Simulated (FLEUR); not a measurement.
# Energy of ZrB along an even scaling of the cell

System: ZrB (Fm-3m, 2 atoms in the cell).
Method: Kohn-Sham DFT of a periodic cell, AM05, all-electron, no spin polarisation (FLEUR MaX-R8.1 (later development tree)).

The 5 runs differ only in the geometry, by an even scaling of the cell at fixed fractional positions. The structure derives from an entry of the Crystallography Open Database.

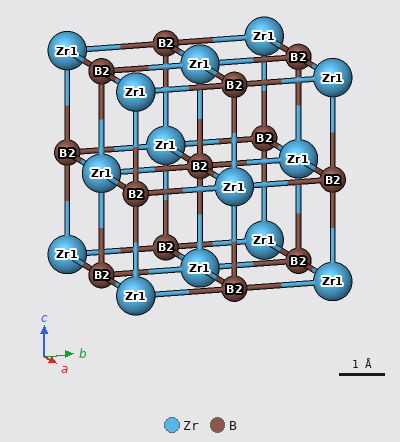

Figure 1. The structure of run 3 (ball-and-stick view of the cell 4 times as large as that of the calculation, set on its symmetry axes, seen slightly off an axis; atoms are numbered from 1 in the order of the input). An atom can appear more than once, as a periodic image.

### Input of run 3
```
<?xml version="1.0" encoding="UTF-8" standalone="no"?>
<fleurInput fleurInputVersion="0.39">
   <comment>
      ZrB                                                                                                 
   </comment>
   <calculationSetup>
      <cutoffs Kmax="4.65" Gmax="14.4" GmaxXC="14.4" numbands="0"/>
      <scfLoop itmax="60" minDistance="0.00001" maxIterBroyd="15" imix="Anderson" alpha="0.05" precondParam="0.0" spinf="2.0" sdNocoIR="T"/>
      <coreElectrons ctail="T" frcor="F" kcrel="0" coretail_lmax="0"/>
      <xcFunctional name="LibXC" relativisticCorrections="F">
         <LibXCName exchange="gga_x_am05" correlation="gga_c_am05"/>
      </xcFunctional>
      <magnetism jspins="1"/>
      <soc l_soc="F" theta="0.0" phi="0.0" spav="F"/>
      <expertModes spex="0" secvar="F"/>
      <geometryOptimization l_f="F" forcealpha="1.0" forcemix="BFGS" epsdisp="0.00001" epsforce="0.00001"/>
      <ldaU l_linMix="F" mixParam="0.05" spinf="1.0"/>
   </calculationSetup>
   <cell>
      <bzIntegration valenceElectrons="15.0" mode="hist" fermiSmearingEnergy="0.00183747">
         <kPointListSelection listName="default-1"/>
         <!-- k-points included here -->
         <xi:include xmlns:xi="http://www.w3.org/2001/XInclude" href="kpts.xml"> </xi:include>
      </bzIntegration>
      <!-- symmetry operations included here -->
      <xi:include xmlns:xi="http://www.w3.org/2001/XInclude" href="sym.xml"> </xi:include>
      <bulkLattice scale="1.0000000000">
         <bravaisMatrix>
            <row-1>    0.0000000000000000     4.3936132396950001     4.3936132396950001</row-1>
            <row-2>    4.3936132396950001     0.0000000000000000     4.3936132396950001</row-2>
            <row-3>    4.3936132396950001     4.3936132396950001     0.0000000000000000</row-3>
         </bravaisMatrix>
      </bulkLattice>
   </cell>
   <atomSpecies>
      <species name="Zirconium (Zr)" element="Zr" atomicNumber="40">
         <mtSphere radius="2.39" gridPoints="817" logIncrement="0.016"/>
         <atomicCutoffs lmax="10" lnonsphr="10"/>
         <electronConfig flipSpins="F">
            <coreConfig>(1s1/2) (2s1/2) (2p1/2) (2p3/2) (3s1/2) (3p1/2) (3p3/2) (3d3/2) (3d5/2)</coreConfig>
            <valenceConfig>(4s1/2) (4p1/2) (4p3/2) (5s1/2) (4d3/2) (4d5/2)</valenceConfig>
            <stateOccupation state="(4d3/2)" spinUp="0.400000" spinDown="0.400000"/>
            <stateOccupation state="(4d5/2)" spinUp="0.600000" spinDown="0.600000"/>
         </electronConfig>
         <energyParameters s="5" p="5" d="4" f="4"/>
         <lo type="SCLO" l="0" n="4" eDeriv="0"/>
         <lo type="SCLO" l="1" n="4" eDeriv="0"/>
         <lo type="SCLO" l="1" n="4" eDeriv="1"/>
         <lo type="SCLO" l="2" n="4" eDeriv="2"/>
         <lo type="SCLO" l="3" n="4" eDeriv="2"/>
      </species>
      <species name="Boron (B)" element="B" atomicNumber="5">
         <mtSphere radius="1.55" gridPoints="529" logIncrement="0.019"/>
         <atomicCutoffs lmax="8" lnonsphr="8"/>
         <electronConfig flipSpins="F">
            <coreConfig>(1s1/2)</coreConfig>
            <valenceConfig>(2s1/2) (2p1/2) (2p3/2)</valenceConfig>
            <stateOccupation state="(2p1/2)" spinUp="0.166667" spinDown="0.166667"/>
            <stateOccupation state="(2p3/2)" spinUp="0.333333" spinDown="0.333333"/>
         </electronConfig>
         <energyParameters s="2" p="2" d="3" f="4"/>
         <lo type="SCLO" l="0" n="2" eDeriv="2"/>
         <lo type="SCLO" l="1" n="2" eDeriv="2"/>
         <lo type="SCLO" l="2" n="3" eDeriv="2"/>
      </species>
   </atomSpecies>
   <atomGroups>
      <atomGroup species="Zirconium (Zr)">
         <relPos label="                   1">.0000000000 .0000000000 .0000000000</relPos>
         <force calculate="T" relaxXYZ="TTT"/>
      </atomGroup>
      <atomGroup species="Boron (B)">
         <relPos label="                   2">1.000/2.000 1.000/2.000 1.000/2.000</relPos>
         <force calculate="T" relaxXYZ="TTT"/>
      </atomGroup>
   </atomGroups>
   <output dos="F" band="F" slice="F">
      <checks vchk="F" cdinf="F"/>
      <bandDOS minEnergy="-.5*Htr" maxEnergy="0.5*Htr" sigma="0.015" storeEVData="T"/>
      <vacuumDOS vacdos="F" integ="F" star="F" nstars="0" locx1="0.0" locy1="0.0" locx2="0.0" locy2="0.0" nstm="0" tworkf="0.0"/>
      <unfoldingBand unfoldBand="F" supercellX="1" supercellY="1" supercellZ="1"/>
      <plotting iplot="0" polar="F">
         <plot TwoD="T" vec1="  1.0  0.0  0.0" vec2="  0.0  1.0  0.0" vec3="  0.0  0.0  1.0" zero="  0.0  0.0  0.0" file="plot"/>
      </plotting>
      <chargeDensitySlicing numkpt="0" minEigenval="0.0" maxEigenval="0.0" nnne="0" pallst="F"/>
      <specialOutput eonly="F"/>
      <moessbauerParams electricFieldGradient="T" isomerShift="T" coreHyperfine="T" valenceHyperfine="T"/>
      <magneticCircularDichroism mcd="F" energyLo="-10.0" energyUp="0.0"/>
   </output>
  <!-- We include the file relax.xml here to enable relaxations (see documentation) -->
  <xi:include xmlns:xi="http://www.w3.org/2001/XInclude" href="relax.xml"> <xi:fallback/> </xi:include>
</fleurInput>
```

Command:
```bash
inpgen -f crystal.txt -profile fastHighL; fleur_MPI
```

Lattice vectors (Å) and fractional positions of run 3:
```
   0.000000    2.325000    2.325000
   2.325000    0.000000    2.325000
   2.325000    2.325000    0.000000
Zr  0.000000  0.000000  0.000000
B   0.500000  0.500000  0.500000
```

Run 2 has the same physical settings and fractional positions; its lattice vectors (Å) are:
```
   0.000000    2.293577    2.293577
   2.293577    0.000000    2.293577
   2.293577    2.293577    0.000000
```

### Results, with one run withheld

```csv
run,volume per atom (Å³),"free energy per atom, from the lowest run given (meV)"
1,11.814,273.53
2,12.065,?
3,12.568,98.23
4,13.071,25.39
5,13.322,0.00
```

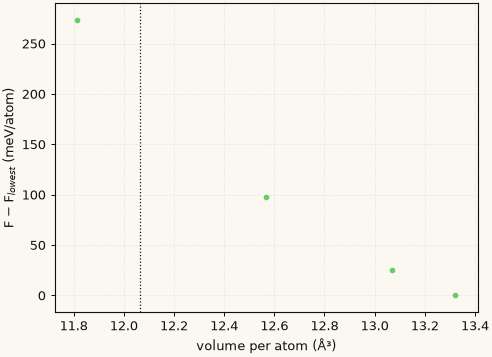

Figure 2. Free energy per atom of the runs given; the dotted line marks run 2.

What should run 2 give?

A quadratic polynomial in V^(−2/3) (the Birch–Murnaghan form), fitted to the 4 runs given, misses them by under 0.01 meV per atom. With x = V^(−2/3) − 0.18398 Å⁻², it reads F = 80.578 + 16837 x + 5.7733e+05 x² (meV per atom). At run 2 it gives 205.24 meV per atom, and the run itself gives 205.22. The fit has no minimum inside this range.

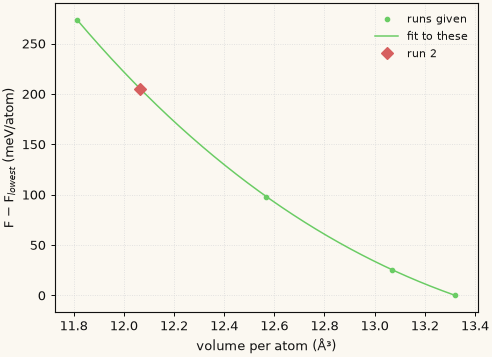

Figure 3. The fit and the withheld run.

### End of the output (run 2)
```
[...]

 Iteration:     7   Distance:       0.10325885 me/bohr^3
Nuclear radius smaller than smallest radial mesh point for atom type 2 -- skipping its core isomer shift
Nuclear radius smaller than smallest radial mesh point for atom type 2 -- skipping its isomer shift

 Iteration:     8   Distance:       0.01321052 me/bohr^3
Nuclear radius smaller than smallest radial mesh point for atom type 2 -- skipping its core isomer shift
Nuclear radius smaller than smallest radial mesh point for atom type 2 -- skipping its isomer shift

 Iteration:     9   Distance:       0.00872357 me/bohr^3
Nuclear radius smaller than smallest radial mesh point for atom type 2 -- skipping its core isomer shift
Nuclear radius smaller than smallest radial mesh point for atom type 2 -- skipping its isomer shift

 Iteration:    10   Distance:       0.00098098 me/bohr^3
Nuclear radius smaller than smallest radial mesh point for atom type 2 -- skipping its core isomer shift
Nuclear radius smaller than smallest radial mesh point for atom type 2 -- skipping its isomer shift

 Iteration:    11   Distance:       0.00169500 me/bohr^3
Nuclear radius smaller than smallest radial mesh point for atom type 2 -- skipping its core isomer shift
Nuclear radius smaller than smallest radial mesh point for atom type 2 -- skipping its isomer shift

 Iteration:    12   Distance:       0.00003941 me/bohr^3
Nuclear radius smaller than smallest radial mesh point for atom type 2 -- skipping its core isomer shift
Nuclear radius smaller than smallest radial mesh point for atom type 2 -- skipping its isomer shift

 Iteration:    13   Distance:       0.00002898 me/bohr^3
Nuclear radius smaller than smallest radial mesh point for atom type 2 -- skipping its core isomer shift
Nuclear radius smaller than smallest radial mesh point for atom type 2 -- skipping its isomer shift

 Iteration:    14   Distance:       0.00000519 me/bohr^3

 ********************************************************************
 Run finished successfully
 Stop message:
   all done
 ********************************************************************
```

Cost: 5 timed runs behind this (AM05 equation of state; inputs of 2 atoms) took 25 to 27 s of wall time each (median 25 s), on one thread of Arm Neoverse V2. The hosts were shared with other jobs, which can slow a run.
